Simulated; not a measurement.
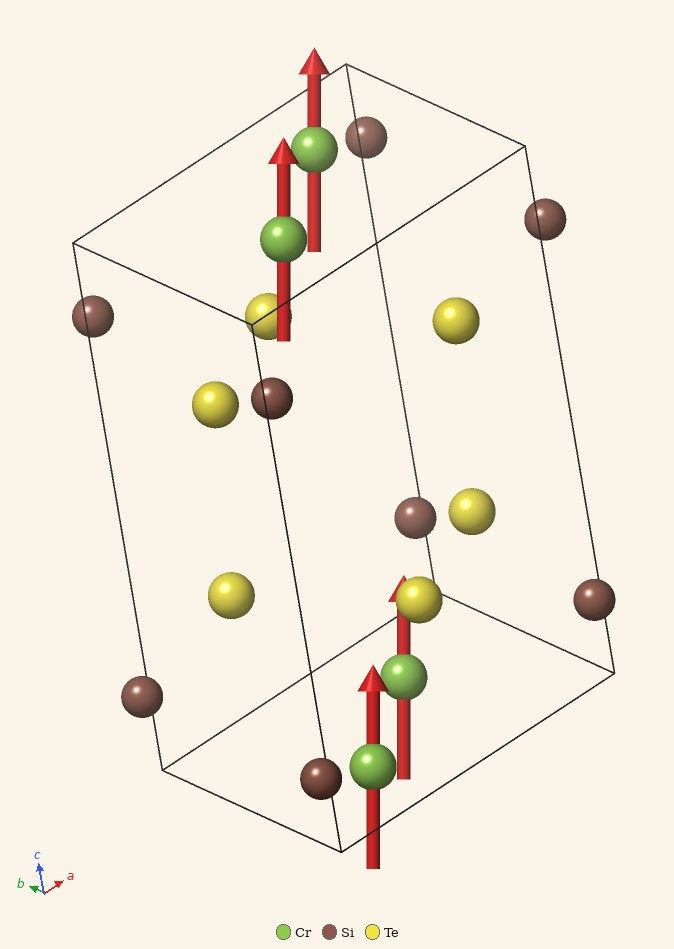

View slightly off an axis, drawn as a spheres-only model. The parallelepiped is the cell (the run's own, in a reduced setting). Arrows are the site magnetic moments above 0.25 μB (those induced on non-metal atoms are left out); longer means larger, and red and blue are up and down (without spin-orbit coupling the axis itself is arbitrary).

This is the state reached for CrSiTe3. Computational set-up: unnamed code, DFT PBEsol, scalar-relativistic, plane waves, PAW, plane waves up to 420 eV, k-points about 0.19 Å⁻¹ apart, Gaussian smearing of 0.02 eV, collinear spins.

**Read the magnetic state from the picture.**

Ferromagnetic (within this cell). Site moments: 2 Cr +3.0 μB. The net spin moment of the whole cell is 6.0 μB.

Its origin is a structure listed in the Materials Project. Earlier steps of the study, as a rule a relaxation of our own, may have changed the cell and positions, so they can lie some per cent off the listed ones. The program was used for an electronic-structure calculation on it.

Timing: the run behind this (10 atoms in its input, 3 SCF iterations) needed 66 s of wall time on 2 threads of Intel Xeon Platinum 8488C (Sapphire Rapids), with a peak memory of 1.5 GiB. The host was shared, and the program was a development build.
